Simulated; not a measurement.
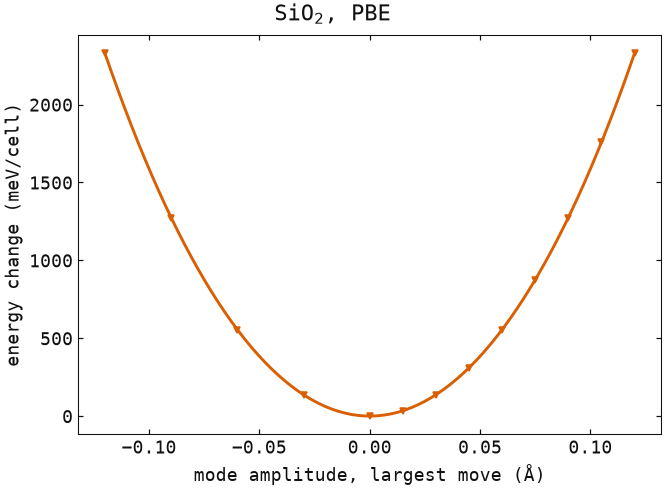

The picture above shows the energy change against mode amplitude for SiO₂, space group P6_222 (No. 180).

The given structure:
```xyz
9
Lattice="5.1049 0.0000 0.0000 -2.5524 4.4210 0.0000 0.0000 0.0000 5.5847" Properties=species:S:1:pos:R:3 pbc="T T T"
Si    2.5524    0.0000    0.0000
Si    1.2762    2.2105    1.8616
Si   -1.2762    2.2105    3.7231
O     1.5924    0.9194    0.9308
O     0.0000    1.8388    2.7923
O     3.5124    0.9194    4.6539
O     0.9600    3.5016    0.9308
O     2.5524    2.5822    2.7923
O    -0.9600    3.5016    4.6539
```

Displacement pattern for amplitude 1 (x, y, z for each atom, in the order of the cell):
| atom | x | y | z |
| --- | --- | --- | --- |
| Si1 | 0.28 | 0.23 | 0.00 |
| Si2 | 0.41 | 0.05 | 0.00 |
| Si3 | 0.50 | 0.25 | 0.00 |
| O4 | 0.03 | 0.12 | 0.07 |
| O5 | −0.78 | 0.03 | 0.63 |
| O6 | −0.30 | −0.62 | 0.55 |
| O7 | 0.03 | 0.12 | −0.07 |
| O8 | −0.78 | 0.03 | −0.63 |
| O9 | −0.30 | −0.62 | −0.55 |

Method: a normal mode of the cell frozen into a crystal at growing amplitude, by plane-wave density functional theory with PAW datasets, free energies less that of the undisturbed cell, pressure positive in compression; scalar-relativistic. Level: PBE, no spin polarisation.

- wave cutoff: 420 eV
- k mesh: 6×6×4
- occupations: Gaussian
- smearing width: 0.05 eV
- k shift: (0, 0, 0) (mesh steps)
- start: relaxed

The points at mode amplitude −0.09, −0.03, 0.06 and 0.12 follow from computed ones by symmetry.

From this curve and the settings, what does the calculation give for the force along the mode, pressure and gap on the k mesh at the same points?

The force along the mode falls from 41.2 eV/Å at mode amplitude −0.120 Å to −41.2 eV/Å at 0.120 Å, and changes sign near 0.000 Å. The pressure goes from 9.365 GPa at mode amplitude −0.120 Å to 9.365 GPa at 0.120 Å, not monotonically, with a low of 0.027 GPa at 0.000 Å. The gap on the k mesh stays open and runs from 5.496 eV at mode amplitude −0.120 Å to 5.496 eV at 0.120 Å, with its largest value, 5.553 eV, at 0.000 Å.

| mode amplitude, largest move (Å) | force along the mode (eV/Å) | pressure (GPa) | gap on the k mesh (eV) |
| --- | --- | --- | --- |
| −0.120 | 41.2 | 9.365 | 5.496 |
| −0.090 | 29.3 | 5.226 | 5.521 |
| −0.060 | 18.8 | 2.320 | 5.539 |
| −0.030 | 9.2 | 0.598 | 5.550 |
| 0.000 | 0.0 | 0.027 | 5.553 |
| 0.015 | −4.6 | 0.169 | 5.553 |
| 0.030 | −9.2 | 0.598 | 5.550 |
| 0.045 | −13.9 | 1.313 | 5.546 |
| 0.060 | −18.8 | 2.320 | 5.539 |
| 0.075 | −23.9 | 3.623 | 5.531 |
| 0.090 | −29.3 | 5.226 | 5.521 |
| 0.105 | −35.1 | 7.138 | 5.510 |
| 0.120 | −41.2 | 9.365 | 5.496 |

Cost: 9 of the runs behind this (PBE single point; inputs of 9 atoms) took 5.2 to 13 s of wall time each (median 9.2 s), on 2 threads of Arm Neoverse V1 or Intel Xeon at 2.6 GHz (Ice Lake). Launch command: `dft run input.yaml --threads 2 --pin off --max-ram 5120MiB --backend cpu --events-out ev --progress --plain --runs-dir out`. The hosts were shared with other jobs. The program was a development build.
